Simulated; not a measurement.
System: Al₃Ni₂, space group P-3m1 (No. 164).

The given structure:
```
CELL_PARAMETERS angstrom
4.00314 0.00000 0.00000
-2.00157 3.46682 0.00000
0.00000 0.00000 4.85946
ATOMIC_POSITIONS crystal
Al 0.00000 0.00000 0.00000
Al 0.33333 0.66667 0.64778
Al 0.66667 0.33333 0.35222
Ni 0.33333 0.66667 0.14557
Ni 0.66667 0.33333 0.85443
```

Computed with an electronic-structure code: all atoms of one element of a crystal moved along a line, all else fixed, by plane-wave density functional theory with PAW datasets, free energies less that of the undisturbed cell, pressure positive in compression; scalar-relativistic. Level: PBEsol, no spin polarisation.

| setting | value |
| --- | --- |
| wave cutoff | 420 eV |
| k mesh | 12×12×10 |
| occupations | Gaussian |
| smearing width | 0.15 eV |
| k shift | (0, 0, 0) (mesh steps) |
| start | relaxed |
| moved element | Al |
| direction | (0, 0, 1) (Cartesian unit vector) |

The points at displacement −0.225, −0.075, 0.15 and 0.3 follow from computed ones by symmetry.

Predict the energy change, force along the direction (sum over moved atoms) and pressure against displacement. The displacement takes the values −0.3000, −0.2250, −0.1500, −0.0750, 0.0000, 0.0375, 0.0750, 0.1125, 0.1500, 0.1875, 0.2250, 0.2625, 0.3000 Å.

The energy rises on both sides of the starting structure, which is therefore the lowest of these points. The energy change is 0.8235 eV/cell at displacement −0.3000 Å and 0.8235 eV/cell at 0.3000 Å; the lowest computed point is at displacement 0.0000 Å (0.0000 eV/cell), and no other minimum shows. The force along the direction (sum over moved atoms) falls from 6.0 eV/Å at displacement −0.3000 Å to −6.0 eV/Å at 0.3000 Å, and changes sign near 0.000 Å. The pressure goes from 5.443 GPa at displacement −0.3000 Å to 5.443 GPa at 0.3000 Å, not monotonically, with a low of 0.017 GPa at 0.0000 Å. The harmonic force constant k (E = k x²/2 near the start) is 16.8 eV/Å².

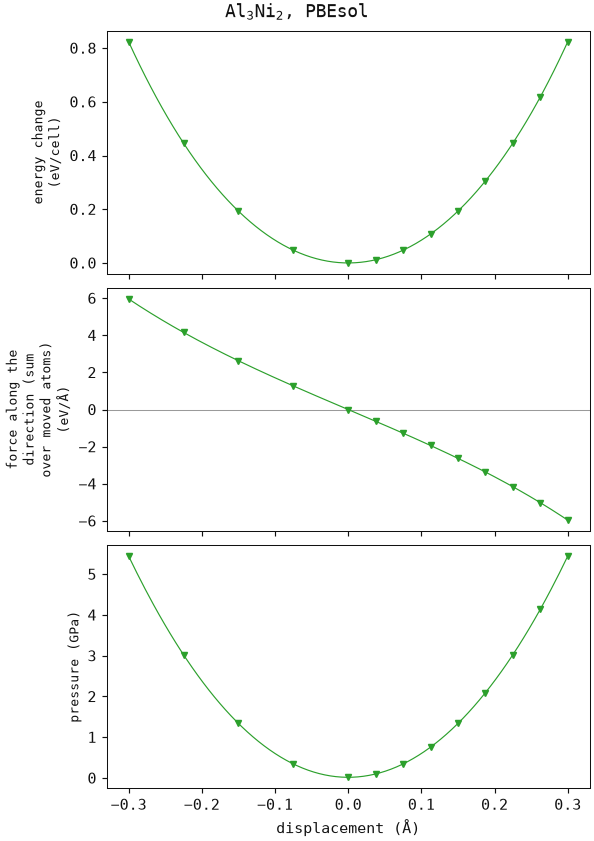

Limits of the calculation: no spin polarisation, a magnetic state may lie lower.

Cost: 9 of the runs behind this (PBEsol single point; inputs of 5 atoms) took 22 to 36 s of wall time each (median 29 s), on one thread of Arm Neoverse V2. Launch command: `dft run input.yaml --threads 1 --pin off --max-ram 2560MiB --backend cpu --events-out ev --progress --plain --runs-dir out`. The hosts were shared with other jobs. The program was a development build.
